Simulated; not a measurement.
**Mending a single-point calculation on Rh**

System: Rh (Fm-3m, 1 atom in the cell).
Method of the first run: DFT, LDA, plane waves, PAW, no spin polarisation.

The structure derives from an entry of the Crystallography Open Database. The run did not end well. Text and figures count atoms from 1; the logs count them from 0 in places.

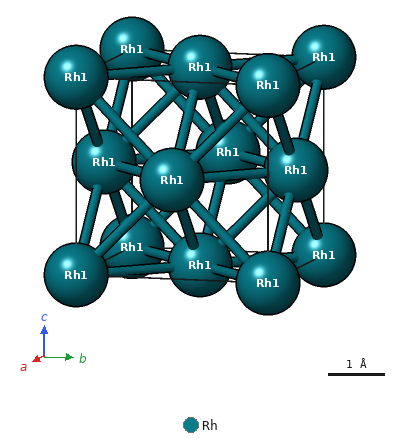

The input geometry (ball-and-stick view of the cell 4 times as large as that of the calculation, set on its symmetry axes, seen slightly off an axis; atoms are numbered from 1 in the order of the input).

## Input file, the first run
```yaml
crystal:
  lattice:
    - [0.0, 1.8064725, 1.8064725]
    - [1.8064725, 0.0, 1.8064725]
    - [1.8064725, 1.8064725, 0.0]
  atoms:
    - { symbol: Rh, position: [0.0, 0.0, 0.0] }
basis:
  ecutwfc: 420
kpoints:
  mp_grid: { grid: [22, 22, 22] }
hamiltonian:
  xc: lda
scf:
  occupations: { method: gaussian, width: 0.15 }
  max_iter: 2
output:
  forces: true
  eigenvalues: true
  stress: true
```

Launched with:
```bash
dft run input.yaml --threads 1 --pin off --max-ram 2560MiB --backend cpu --events-out ev --progress --plain --runs-dir out
```

Hardware: 1 thread of AMD EPYC (Zen 3), 189 GiB of memory available, shared host.

## Output (the first run)
```
Engine: dft, x86_64-unknown-linux-gnu
Pseudopotentials: kind: paw
Pseudopotential: Rh, paw, valence charge 17, recommended cutoff 420 eV (normal), Rh.paw
Functional definition: SPW92
  exchange = slater_x
  correlation = pw_c
Crystal: 1 atoms, lattice volume = 11.790 Å³
Basis set: ecut = 420 eV, 259 PW (Γ)
Bands: 13, of which v1, the nominal top of the filled ones, is band 9 counted from 1 (8 counted from 0)
Symmetry: 48 space group operations
Space group: Fm-3m (ITA 225), of the structure as read, at distance tolerance 2.3e-5 Å
k-points: 328 of 10648
Non-local potential: Rh, projectors of the file, l = 0: 3, l = 1: 2, l = 2: 2, l = 3: 1
PAW form: soft (Blöchl's): semilocal exchange-correlation on the pseudo side does not see the compensation charge
PAW frozen core: Rh, regenerated for the run's functional, and the local potential with it (the file was generated under x = pbe(κ = 0.804, μ = 0.2195149727645171), c = pbe(β = 0.06672455060314922))
PAW one-centre angular grid: Rh, 590 points (default); XC on 64 Gauss nodes
Initial density: superposition of atomic densities (neutral atoms: chi_scale 0, normalization atom), corrected by the library's trained network
Initial wavefunctions: pseudopotential atomic-orbital guess
Functional: x = slater, c = lda
SCF iter   1: F=—  HF=-6278.464000 eV  |F-HF|=—  |Δ(HF+E_count)|=         —  Δρ=1.09e-2  dr2=6.94e-3  ethr=1.77e-3  ⟨swp⟩=3.8  Hψ=46515  notcnv=0
preconditioner: auto → none  [metal: Δε(μ)=0.003 eV  Ē_g=15.770 eV  σ=0.150 eV  W_gap=0.01  n_scr=0 (ndim 8)  ℏωp=32.4 eV  f_vac=0.000  D(μ)=1.04/eV (n_scr^D=14)]
SCF iter   2: F=—  HF=-6278.461843 eV  |F-HF|=—  |Δ(HF+E_count)|=   2.16e-3  Δρ=4.50e-3  dr2=6.77e-4  ethr=4.08e-5  ⟨swp⟩=3.4  Hψ=26852  notcnv=0
Error: did not converge after 2 iterations: dr2 = 6.77e-4 (threshold 1.00e-7), under the density mixer `msr1`, which `scf.mixing.algorithm: auto` chose by the deck's other keys (type `scf.mixing.algorithm: msr1` to keep it); raise `scf.max_iter`, which need not help a stalled SCF, or adjust the mixing (`scf.mixing`) or, under a smearing, its width (`scf.occupations.width`, in either direction: another width is another result); this SCF holds its density and magnetisation to the symmetry operations that it keeps, and cannot end on a state that breaks one of them: if the state sought breaks one, re-run with `crystal.symmetry.detect: false`, without `crystal.symmetry.time_reversal: true`, on a non-collinear deck whose state breaks time reversal, with `crystal.symmetry.time_reversal: false` beside it (there exact exchange or a DFT+U term alone can polarise the run; a magnetic state wants starting moments), where the deck allows it (that run may end on another state, and need not converge either) — the other mixer that `auto` picks from is left to try (`scf.mixing.algorithm: broyden`); it can need more iterations, either can converge an SCF that the other leaves open, and the two can end on different states; the input reference at `scf.mixing.algorithm` says more, and from which start to try it
```

Q: Diagnose this run and give a change of the input that cures it.

A: A setting was made wrong on purpose: too few SCF iterations. The cap is below what the field needs. The run did not converge: “did not converge after 2 iterations: dr2 = 6.77e-4 (threshold 1.00e-7), under the density mixer `msr1`, which `scf.mixing.algorithm: auto` chose by the deck's other keys (type `scf.mixing.algorithm: msr1` to keep it) …” Its last values aren't those of a finished run.

A run of the same system that converges differs from this input as follows (lines with − go, lines with + come):
```diff
-  max_iter: 2
```

## Output, shortened to warnings, some set-up lines, iterations and results (the second run)
```
Basis set: ecut = 420 eV, 259 PW (Γ)
Symmetry: 48 space group operations
k-points: 328 of 10648
Initial density: superposition of atomic densities (neutral atoms: chi_scale 0, normalization atom), corrected by the library's trained network
[...]
SCF iter   1: F=—  HF=-6278.463946 eV  |F-HF|=—  |Δ(HF+E_count)|=         —  Δρ=1.08e-2  dr2=6.86e-3  ethr=1.77e-3  ⟨swp⟩=4.8  Hψ=23207  notcnv=0
SCF iter   2: F=—  HF=-6278.461852 eV  |F-HF|=—  |Δ(HF+E_count)|=   2.09e-3  Δρ=4.59e-3  dr2=6.93e-4  ethr=4.04e-5  ⟨swp⟩=2.6  Hψ=8827  notcnv=0
SCF iter   3: F=—  HF=-6278.461708 eV  |F-HF|=—  |Δ(HF+E_count)|=   1.44e-4  Δρ=2.32e-3  dr2=1.07e-4  ethr=4.08e-6  ⟨swp⟩=2.7  Hψ=7135  notcnv=0
SCF iter   4: F=—  HF=-6278.461693 eV  |F-HF|=—  |Δ(HF+E_count)|=   1.50e-5  Δρ=1.44e-4  dr2=4.13e-7  ethr=6.29e-7  ⟨swp⟩=1.5  Hψ=4347  notcnv=0
SCF iter   5: F=—  HF=-6278.461694 eV  |F-HF|=—  |Δ(HF+E_count)|=   1.15e-6  Δρ=1.59e-5  dr2=8.43e-9  ethr=2.43e-9  ⟨swp⟩=2.4  Hψ=5520  notcnv=0
SCF iter   6: F=-6278.461694 eV  HF=-6278.461694 eV  |F-HF|=3.64e-12  |Δ(HF+E_count)|=  4.64e-11  Δρ=1.22e-6  dr2=4.50e-11  ethr=4.96e-11  ⟨swp⟩=2.4  Hψ=14360  notcnv=0
SCF 1 converged in 6 iterations: F = -6278.461694 eV  dr2 = 4.50e-11
SCF converged after 6 iterations
Free energy (F): -6278.461694 eV
Harris-Foulkes:  -6278.461694 eV  (|F-HF|=3.64e-12)
Internal energy: -6278.449883 eV  (E = F + TS)
E sigma→0 (E₀):  -6278.455789 eV
Entropy (-TS):   -0.011811 eV (-11.811 meV/atom)
Fermi energy:    26.850763 eV
--- Per-component energies (eV) ---
  E_band       = -19.675336
  E_kinetic    = 580.072996
  E_local      = -1379.466623  (includes V_loc(G=0)·N_el)
  E_nonlocal   = 360.722329
  E_hartree    = 487.533335
  E_xc         = -223.170798
  E_vxc        = -281.516138  (∫ρ·V_xc dr)
  E_paw        = -3464.274122  (= ΣΔE_a)
  E_vpaw       = -274.555567  (= ΣTr[D̂ρ^β])
  E_aug_tail   = 0.000791  (compensation charges beyond the density's cutoff)
  E_ewald      = -2640.490273
  E_core_change = 0.622482  (= ΣΔE_core)
  E_smearing   = -0.011811  (= −TS)
  E_closure    = -0.000000  (closes the sum)
  Σ components = -6278.461694   (vs F -6278.461694, Δ=0.00e0)
--- Forces (eV/Å), atoms counted from 1 ---
  atom   1  Rh     0.00000000    -0.00000000    -0.00000000
  max |Σ_I F_I| component: 1.89e-31 eV/Å
--- Stress (GPa, compression-positive) ---
       48.662658      -0.000000      -0.000000
        0.000000      48.662658      -0.000000
        0.000000      -0.000000      48.662658
  P = ⅓ Tr σ = 48.6627 GPa (486.627 kbar)
```

## The two runs side by side

| quantity | the first run | the second run |
| --- | --- | --- |
| outcome | not converged | converged |
| free energy per atom (eV) | – | −6278.4617 |
| gap on the mesh (eV) | – | 0.00 |
| pressure (GPa) | – | 48.66 |
| volume per atom (Å³) | – | 11.79 |
| largest force (eV/Å) | – | 0.000 |
| SCF iterations | – | 6 |
| irreducible k-points | – | 328 |
| plane waves at Γ | – | 259 |
| wall time (shared host) | 5.3 s | 6.6 s |

Notes on the second run: The cell is under a pressure of 49 GPa at this level, so it is not at its volume of zero pressure.
